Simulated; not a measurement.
## Geometry relaxation, with input and output: NbN (part 3 of 4)

Continued. System: NbN (slab, 42 atoms in the cell). Method: DFT PBE, scalar-relativistic, plane waves, PAW, no spin polarisation; cutoff 420 eV, 3×8×1 k-mesh, Gaussian smearing of 0.1 eV. The structure derives from an entry of the Crystallography Open Database. The input holds or restrains some coordinates. It belongs to a series of runs on one base structure; here: stripe over 1.5 of 3 cells, two steps.

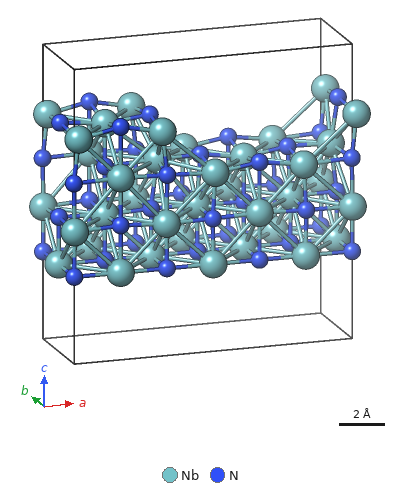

Fig. 1: The geometry at step 11 of the log (ball-and-stick view of the cell of the calculation, with the vacuum cut short, seen slightly off an axis).

Output, continued:
```
  k-point 0: bands = ["-49.9560", "-49.8872", "-49.8865", "-49.8627", "-49.8075", "-49.7881", "-49.7777", "-49.7608", "-49.7464", "-49.7345", "-49.7136", "-49.6641", "-49.6560", "-49.6464", "-49.5924", "-49.5824", "-49.5428", "-49.5389", "-49.5330", "-49.4957", "-49.4812", "-26.3364", "-26.3194", "-26.2844", "-26.2756", "-26.2654", "-26.2425", "-26.2409", "-26.2288", "-26.2129", "-26.2010", "-26.1889", "-26.1745", "-26.1549", "-26.1368", "-26.1227", "-26.1002", "-26.0871", "-26.0412", "-26.0156",
      "-26.0024", "-25.9791", "-25.9774", "-25.9628", "-25.9615", "-25.9429", "-25.9311", "-25.9214", "-25.9182", "-25.9125", "-25.8916", "-25.8791", "-25.8652", "-25.8587", "-25.8578", "-25.8485", "-25.8458", "-25.8388", "-25.8039", "-25.7845", "-25.7717", "-25.7449", "-25.7329", "-25.7329", "-25.7129", "-25.7047", "-25.7029", "-25.6769", "-25.6568", "-25.6545", "-25.6321", "-25.6264", "-25.6112", "-25.5984", "-25.5513", "-25.5321", "-25.4897", "-25.4887", "-25.4788", "-25.4710",
      "-25.4176", "-25.4113", "-25.4012", "-25.3710", "-10.6508", "-10.2126", "-10.1515", "-10.1097", "-9.9243", "-9.8036", "-9.7965", "-9.6788", "-9.6164", "-9.5692", "-9.3967", "-9.3789", "-9.2843", "-9.1603", "-9.1199", "-9.0478", "-9.0024", "-8.8232", "-8.7740", "-8.5800", "-8.0970", "-0.8041", "-0.7380", "-0.6822", "-0.5954", "-0.4467", "-0.4148", "-0.2987", "-0.2343", "-0.1790", "0.0806", "0.1049", "0.3912", "0.3932", "0.4109", "0.4474",
      "0.4648", "0.5424", "0.5539", "0.5986", "0.6284", "0.6527", "0.6558", "0.7500", "0.7522", "0.7622", "0.8353", "0.8437", "0.8554", "0.9863", "1.0103", "1.0484", "1.1540", "1.2558", "1.2941", "1.3130", "1.3324", "1.3828", "1.5100", "1.5279", "1.6080", "1.6234", "1.6601", "1.7056", "1.7987", "1.8137", "1.8385", "1.8510", "1.9475", "2.0180", "2.0599", "2.1295", "2.1767", "2.3015", "2.3207", "2.4239",
      "2.4367", "2.5737", "2.8404", "2.8839", "2.9686", "2.9957", "3.0741", "3.1177", "3.1431", "3.1853", "3.3026", "3.3797", "3.4280", "3.7760", "3.9824", "4.3478", "4.4171", "4.5995", "4.6913", "4.8515", "5.0521", "5.0612", "5.0835", "5.2690", "5.4283", "5.5015", "5.5240", "5.6281", "5.7894", "5.9860", "6.0482", "6.1662", "6.2822", "6.2961", "6.3934", "6.3988", "6.4113", "6.5512", "6.5823", "6.6555",
      "6.8042", "6.8235", "6.8318", "7.0475", "7.3188", "7.3430", "7.3539", "7.4219", "7.5750", "7.5919", "7.6999", "7.7239", "7.8017", "7.8561", "7.8587", "7.8689", "7.9243", "7.9388", "8.0286", "8.0305", "8.1329", "8.1402", "8.1541", "8.2297", "8.2766", "8.2854", "8.3260", "8.4102", "8.5004", "8.5815", "8.6506"]
  k-point 1: bands = ["-49.9541", "-49.8854", "-49.8847", "-49.8623", "-49.8061", "-49.7889", "-49.7759", "-49.7569", "-49.7455", "-49.7361", "-49.7162", "-49.6616", "-49.6561", "-49.6480", "-49.5922", "-49.5815", "-49.5460", "-49.5415", "-49.5339", "-49.4970", "-49.4831", "-26.3369", "-26.3354", "-26.3042", "-26.2933", "-26.2836", "-26.2650", "-26.2624", "-26.2460", "-26.2409", "-26.2330", "-26.2278", "-26.1985", "-26.1662", "-26.1587", "-26.1558", "-26.1287", "-26.0786", "-26.0367", "-26.0354",
      "-25.9939", "-25.9898", "-25.9776", "-25.9736", "-25.9443", "-25.9355", "-25.9305", "-25.9240", "-25.9114", "-25.8945", "-25.8800", "-25.8715", "-25.8695", "-25.8607", "-25.8473", "-25.8384", "-25.8203", "-25.8043", "-25.7870", "-25.7808", "-25.7486", "-25.7458", "-25.7222", "-25.7203", "-25.7124", "-25.6908", "-25.6808", "-25.6662", "-25.6543", "-25.6459", "-25.6339", "-25.6116", "-25.6052", "-25.5797", "-25.5645", "-25.5323", "-25.4958", "-25.4827", "-25.4785", "-25.4404",
      "-25.4213", "-25.4192", "-25.4108", "-25.3668", "-10.5523", "-10.1400", "-10.0621", "-10.0207", "-9.8422", "-9.7265", "-9.7134", "-9.6004", "-9.5286", "-9.4973", "-9.3226", "-9.3006", "-9.2119", "-9.0759", "-9.0366", "-8.9663", "-8.9218", "-8.7448", "-8.6997", "-8.4986", "-8.0146", "-0.9076", "-0.8557", "-0.8037", "-0.7073", "-0.6027", "-0.5305", "-0.4860", "-0.3965", "-0.2668", "-0.1057", "-0.0564", "0.1646", "0.1792", "0.1863", "0.3022",
      "0.3419", "0.3688", "0.4222", "0.4350", "0.5620", "0.5623", "0.5882", "0.6380", "0.6441", "0.6944", "0.7431", "0.7839", "0.8750", "0.8969", "0.9098", "0.9128", "0.9728", "1.0503", "1.1840", "1.2169", "1.2649", "1.2804", "1.2980", "1.3828", "1.3885", "1.4581", "1.5326", "1.5655", "1.6149", "1.6787", "1.6834", "1.6986", "1.7969", "1.8024", "1.8171", "1.8675", "1.9746", "2.0851", "2.1467", "2.1644",
      "2.2255", "2.3725", "2.5538", "2.5893", "2.6345", "2.6818", "2.7890", "3.0717", "3.2348", "3.5510", "3.6090", "3.6298", "3.6922", "3.7862", "4.3987", "4.6013", "4.6593", "4.6946", "4.8972", "4.9185", "5.0470", "5.1494", "5.1672", "5.3147", "5.4889", "5.5249", "5.5601", "5.6372", "5.8285", "5.9879", "5.9964", "6.1704", "6.3141", "6.3357", "6.4314", "6.4520", "6.6146", "6.6442", "6.6665", "6.7990",
      "6.8074", "6.8864", "7.0913", "7.1110", "7.3441", "7.3871", "7.5275", "7.5837", "7.6453", "7.7121", "7.7548", "7.8206", "7.8448", "7.9196", "7.9470", "8.0360", "8.0788", "8.1135", "8.1412", "8.1768", "8.2273", "8.2805", "8.2838", "8.3636", "8.3659", "8.5111", "8.5282", "8.6309", "8.6452", "8.6931", "8.7049"]
  k-point 2: bands = ["-49.9493", "-49.8827", "-49.8804", "-49.8587", "-49.8025", "-49.7925", "-49.7706", "-49.7490", "-49.7404", "-49.7402", "-49.7228", "-49.6613", "-49.6549", "-49.6476", "-49.5919", "-49.5791", "-49.5548", "-49.5487", "-49.5358", "-49.5001", "-49.4877", "-26.4079", "-26.3815", "-26.3431", "-26.3373", "-26.3183", "-26.3026", "-26.2928", "-26.2763", "-26.2744", "-26.2635", "-26.2602", "-26.2471", "-26.2223", "-26.2088", "-26.1540", "-26.1457", "-26.1265", "-26.1161", "-26.0620",
      "-26.0449", "-26.0198", "-25.9838", "-25.9689", "-25.9507", "-25.9300", "-25.9102", "-25.9041", "-25.8815", "-25.8796", "-25.8675", "-25.8505", "-25.8468", "-25.8127", "-25.8014", "-25.8007", "-25.7959", "-25.7824", "-25.7652", "-25.7486", "-25.7362", "-25.7276", "-25.7137", "-25.7016", "-25.6827", "-25.6691", "-25.6655", "-25.6535", "-25.6322", "-25.6246", "-25.6193", "-25.6081", "-25.5728", "-25.5439", "-25.5313", "-25.5308", "-25.5049", "-25.4767", "-25.4699", "-25.4499",
      "-25.4309", "-25.4157", "-25.3995", "-25.3674", "-10.2963", "-9.9611", "-9.8308", "-9.7916", "-9.6342", "-9.5366", "-9.4985", "-9.4061", "-9.3195", "-9.2935", "-9.1410", "-9.0952", "-9.0316", "-8.8598", "-8.8251", "-8.7567", "-8.7126", "-8.5447", "-8.5118", "-8.2902", "-7.8025", "-1.2312", "-1.2056", "-1.1214", "-1.0694", "-1.0155", "-0.9355", "-0.8569", "-0.7716", "-0.5003", "-0.4151", "-0.3740", "-0.3650", "-0.1533", "-0.1514", "-0.0351",
      "0.0501", "0.0569", "0.1274", "0.1334", "0.2178", "0.3134", "0.3184", "0.3289", "0.3346", "0.3867", "0.4822", "0.5227", "0.5281", "0.6284", "0.6369", "0.6775", "0.6860", "0.7560", "0.7608", "0.8050", "0.8443", "0.9295", "0.9868", "1.0148", "1.0189", "1.0458", "1.0719", "1.1892", "1.2015", "1.2853", "1.3203", "1.3311", "1.3685", "1.4291", "1.4646", "1.5038", "1.5265", "1.6141", "1.6603", "1.7205",
      "1.7935", "1.8398", "2.0083", "2.0660", "2.2400", "2.3184", "2.5280", "2.9695", "3.4997", "4.1073", "4.3192", "4.3380", "4.4017", "4.6489", "4.7466", "5.0612", "5.1279", "5.1389", "5.2326", "5.3177", "5.5004", "5.5720", "5.5727", "5.6039", "5.7513", "5.8704", "5.9960", "6.0613", "6.0880", "6.2157", "6.3300", "6.3719", "6.4414", "6.4492", "6.5456", "6.7293", "6.7813", "6.8632", "6.9365", "6.9498",
      "7.0539", "7.1276", "7.2220", "7.4420", "7.5172", "7.5864", "7.5907", "7.6645", "7.7612", "7.7988", "7.9198", "7.9444", "8.0158", "8.0534", "8.0568", "8.1478", "8.1634", "8.2475", "8.2655", "8.3122", "8.3796", "8.3903", "8.4328", "8.4856", "8.5584", "8.5709", "8.6121", "8.6321", "8.6891", "8.6947", "8.6988"]
  k-point 9: bands = ["-49.9417", "-49.8799", "-49.8791", "-49.8432", "-49.8034", "-49.7957", "-49.7624", "-49.7480", "-49.7444", "-49.7335", "-49.7157", "-49.6816", "-49.6433", "-49.6408", "-49.5931", "-49.5713", "-49.5688", "-49.5651", "-49.5389", "-49.5043", "-49.4939", "-26.4890", "-26.4570", "-26.4200", "-26.4151", "-26.3599", "-26.3595", "-26.3281", "-26.3130", "-26.2984", "-26.2951", "-26.2670", "-26.2647", "-26.2496", "-26.2411", "-26.2100", "-26.2042", "-26.1833", "-26.1595", "-26.0975",
      "-26.0740", "-26.0367", "-25.9804", "-25.9613", "-25.9569", "-25.9536", "-25.9493", "-25.8894", "-25.8823", "-25.8748", "-25.8580", "-25.8249", "-25.8239", "-25.8188", "-25.7962", "-25.7563", "-25.7513", "-25.7402", "-25.7371", "-25.7209", "-25.7017", "-25.6953", "-25.6861", "-25.6629", "-25.6581", "-25.6384", "-25.6239", "-25.6148", "-25.6127", "-25.6065", "-25.5849", "-25.5724", "-25.5678", "-25.5412", "-25.4996", "-25.4952", "-25.4774", "-25.4712", "-25.4688", "-25.4328",
      "-25.4311", "-25.4204", "-25.4022", "-25.3769", "-9.7805", "-9.6811", "-9.6031", "-9.4327", "-9.3927", "-9.1911", "-9.1452", "-9.0650", "-9.0158", "-8.8778", "-8.8706", "-8.7948", "-8.7298", "-8.6304", "-8.5603", "-8.4213", "-8.3972", "-8.1601", "-8.1315", "-7.9574", "-7.4636", "-2.0097", "-2.0028", "-1.7731", "-1.7313", "-1.3961", "-1.3421", "-1.2061", "-1.1497", "-1.1479", "-1.0860", "-1.0558", "-1.0236", "-0.8600", "-0.8295", "-0.6575",
      "-0.5025", "-0.4834", "-0.4164", "-0.3933", "-0.3601", "-0.1816", "-0.1517", "-0.0650", "-0.0220", "0.0097", "0.0369", "0.1165", "0.1431", "0.1502", "0.1922", "0.2352", "0.2836", "0.3037", "0.3122", "0.3390", "0.4003", "0.4167", "0.5205", "0.5694", "0.5824", "0.6329", "0.6957", "0.7561", "0.8541", "0.8790", "0.9279", "1.0244", "1.0326", "1.0742", "1.0842", "1.1919", "1.2176", "1.2322", "1.3835", "1.4412",
      "1.4530", "1.5102", "1.5162", "1.7635", "1.7927", "1.9689", "2.2196", "2.8248", "3.8338", "4.3518", "4.3865", "4.9979", "5.3492", "5.7687", "6.0111", "6.2162", "6.3428", "6.3680", "6.4556", "6.4781", "6.4919", "6.5458", "6.6062", "6.6626", "6.6858", "6.7265", "6.8369", "6.8692", "6.9338", "6.9638", "7.0192", "7.0217", "7.0713", "7.0928", "7.1161", "7.1686", "7.1721", "7.2088", "7.2716", "7.2957",
      "7.4334", "7.4964", "7.5339", "7.5398", "7.5856", "7.5992", "7.6381", "7.6502", "7.7380", "7.7448", "7.7549", "7.7682", "7.8043", "7.8368", "7.8640", "7.8776", "7.9069", "7.9676", "7.9859", "7.9922", "8.0390", "8.0730", "8.0870", "8.1962", "8.2343", "8.3231", "8.3387", "8.4018", "8.4121", "8.4426", "8.4819"]
```

A run of the PBE relaxation behind this (42 atoms in its input) took 8.5 min on 4 threads of Intel Xeon 6975P-C (Granite Rapids), with a peak memory of 5.3 GiB. Command: `dft run input.yaml --threads 4 --pin off --max-ram 11264MiB --backend cpu --events-out ev --progress --plain --runs-dir out`. The host was shared, and the program was a development build.
